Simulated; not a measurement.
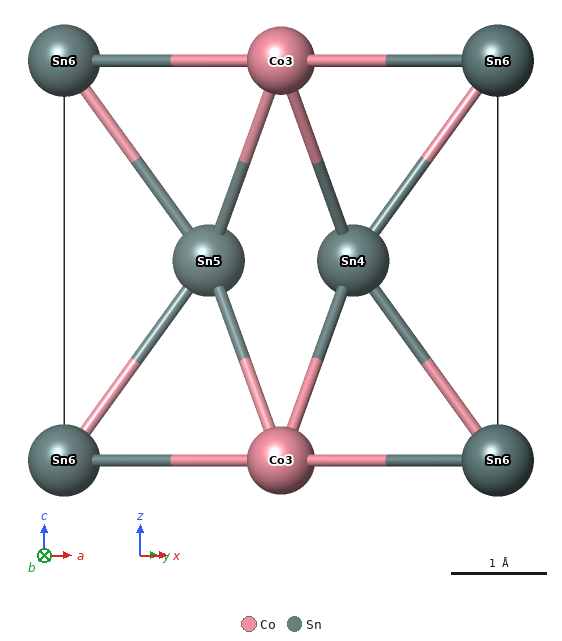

Energy scan for crystalline CoSn (P6/mmm), in which the ratio of the cell's length along z to its lengths across, counted as 1 for the reference, is changed at fixed volume (a c/a path), with the atoms kept at their fractional coordinates. x, y and z are the Cartesian axes of the input. The picture shows the reference cell. A ball-and-stick model of the cell of the calculation, seen along the b axis.

All numbers below come from DFT PBE, scalar-relativistic, plane waves, PAW. Settings: plane-wave cutoff 420 eV; k-point mesh 12 × 12 × 12; occupations gaussian; smearing width 0.15 eV; no spin polarisation. Energies (free energies at the smearing named) are counted from the relaxed crystal.

```
Co Sn
1.0
     5.29659    0.00000    0.00000
    -2.64829    4.58698    0.00000
     0.00000    0.00000    4.23029
Co Sn
3 3
Direct
  0.00000 0.50000 0.00000
  0.50000 0.50000 0.00000
  0.50000 0.00000 0.00000
  0.66667 0.33333 0.50000
  0.33333 0.66667 0.50000
  0.00000 0.00000 0.00000
```

Question: Give the energy at each point (the relative ratio: 0.85, 0.92, 0.96, 1.00, 1.05, 1.10, 1.20).

Answer:
```tsv
axial ratio over its reference value	ΔE (meV/atom)
0.85	167.6
0.92	48.0
0.96	12.1
1.00	0.0
1.05	14.8
1.10	57.8
1.20	207.9
```

Of the computed points the lowest is at the relative ratio 1.00, 0.0 meV/atom. At the ends of the scan the energy is 167.6 meV/atom (0.85) and 207.9 meV/atom (1.20). The distortion keeps the space group P6/mmm. At the relative ratio 1.20 the cell of the drawing goes a 5.297 → 4.984 Å, b 5.297 → 4.984 Å, c 4.230 → 4.777 Å.

As a plot:

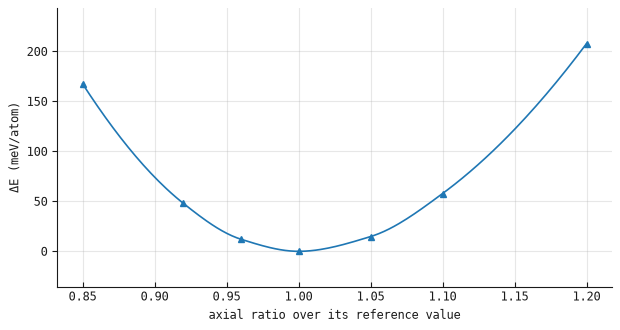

Timing: 7 of the runs behind this (PBE single point; inputs of 6 atoms) took 76 to 97 s of wall time each (median 82 s), on one thread of Intel Xeon at 2.5 GHz (Skylake/Cascade Lake). Launch command: `dft run input.yaml --threads 1 --pin off --max-ram 2560MiB --backend cpu --events-out ev --progress --plain --runs-dir out`. The hosts were shared with other jobs. The program was a development build.
